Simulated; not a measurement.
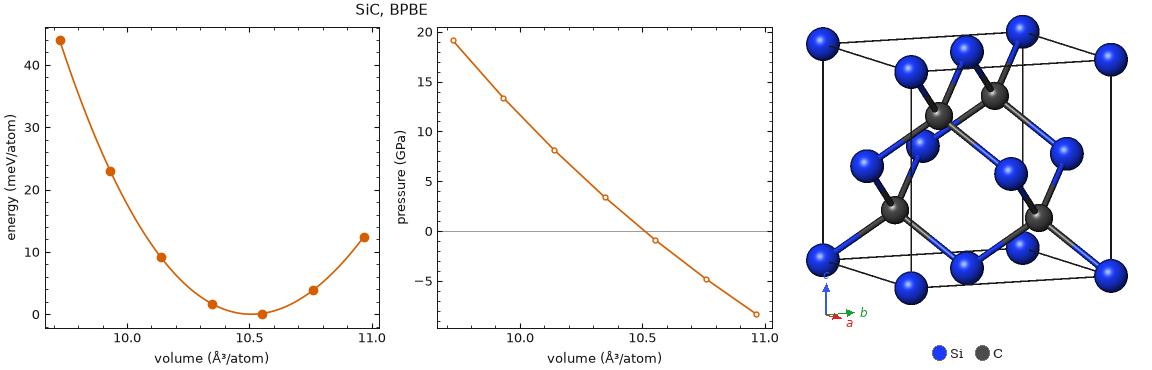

How it was computed, with an electronic-structure code: plane-wave DFT, no spin polarisation; energies at scaled volumes of the given cell, shape and fractions fixed, counted from the fit's minimum, third-order Birch-Murnaghan fit. Level: BPBE.

- k mesh: 10×10×10
- occupations: Fermi–Dirac
- smearing width: 0.05 eV
- potentials: built-in PAW
- wave cutoff: 420 eV
- density cutoff: 1680 eV

The given structure:
```yaml
crystal:
  lattice:
    - [0.00000, 2.17900, 2.17900]
    - [2.17900, 0.00000, 2.17900]
    - [2.17900, 2.17900, 0.00000]
  atoms:
    - { symbol: Si, position: [0.00000, 0.00000, 0.00000] }
    - { symbol: C, position: [0.75000, 0.75000, 0.75000] }
```

**Figure.** Energy and pressure against volume for SiC, space group F-43m (No. 216). The conventional cell is drawn beside the plot.

A third-order Birch–Murnaghan fit gives V0 = 10.51 Å³/atom, B0 = 212 GPa and B′ = 4.0. The energy is 43.94 meV/atom at volume 9.73 Å³/atom and 12.33 meV/atom at 10.97 Å³/atom; the lowest computed point is at volume 10.55 Å³/atom (0.12 meV/atom). The pressure falls from 19.14 GPa at volume 9.73 Å³/atom to −8.34 GPa at 10.97 Å³/atom, and changes sign near 10.51 Å³/atom.

Limits of the calculation: the functional was run on potentials made for another functional.

Time and hardware: the BPBE equation of state behind this (2 atoms in its input) took 4 s of wall time on 2 threads of AMD EPYC 7B13 (Zen 3). The host was shared, and the program was a development build.
